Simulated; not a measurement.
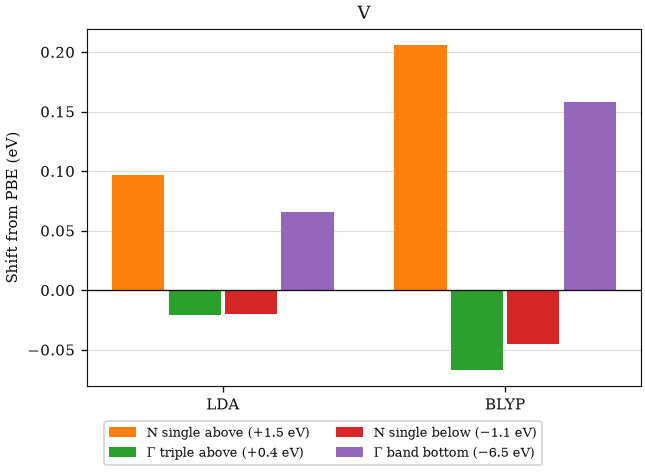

Levels near the Fermi level of bcc V, space group Im-3m (No. 229), 1 atom in the primitive cell (cubic a = 3.029 Å), a metal, by three methods on one cell, as shifts from PBE. Each level is counted from the Fermi level of its run and named by k point, degeneracy (spin aside) and side; the legend gives its PBE energy; the band bottom is the lowest valence level above the core-like shells. The cell is at −5 GPa in PBE.

> Which method departs most from PBE, and how?

BLYP: it moves N single above by +0.21 eV, Γ triple above by −0.07 eV, N single below by −0.04 eV and Γ band bottom by +0.16 eV. At these levels the other method stays within 0.10 eV of PBE.

> How does the occupied bandwidth compare?

The Fermi level lies 6.46 eV (LDA), 6.36 eV (BLYP) and 6.52 eV (PBE) above the band bottom.

| method | N single above (eV) | Γ triple above (eV) | N single below (eV) | Γ band bottom (eV) |
| --- | --- | --- | --- | --- |
| LDA | 1.63 | 0.39 | −1.08 | −6.46 |
| BLYP | 1.74 | 0.35 | −1.11 | −6.36 |
| PBE | 1.53 | 0.41 | −1.06 | −6.52 |

Settings. LDA: all-electron LAPW, 12×12×12 k mesh, Fermi-Dirac smearing of 0.05 eV. BLYP: all-electron LAPW, 12×12×12 k mesh, Fermi-Dirac smearing of 0.05 eV. PBE: all-electron LAPW, 12×12×12 k mesh, Fermi-Dirac smearing of 0.05 eV. No run carries moments or holds spin-orbit coupling.

The Fermi levels are those of this mesh and smearing.

Wall time of the runs: LDA band structure, 5.5 s; BLYP band structure, 6 s; PBE single point, 6.3 s. They ran on 2 threads of Arm Neoverse V2. Launch command of the longest: `dft run input.yaml --threads 2 --pin off --max-ram 5120MiB --backend cpu --events-out ev --progress --plain --runs-dir out`. Each time covers all that its run computed. The hosts were shared, so the times are rough. The program was a development build.
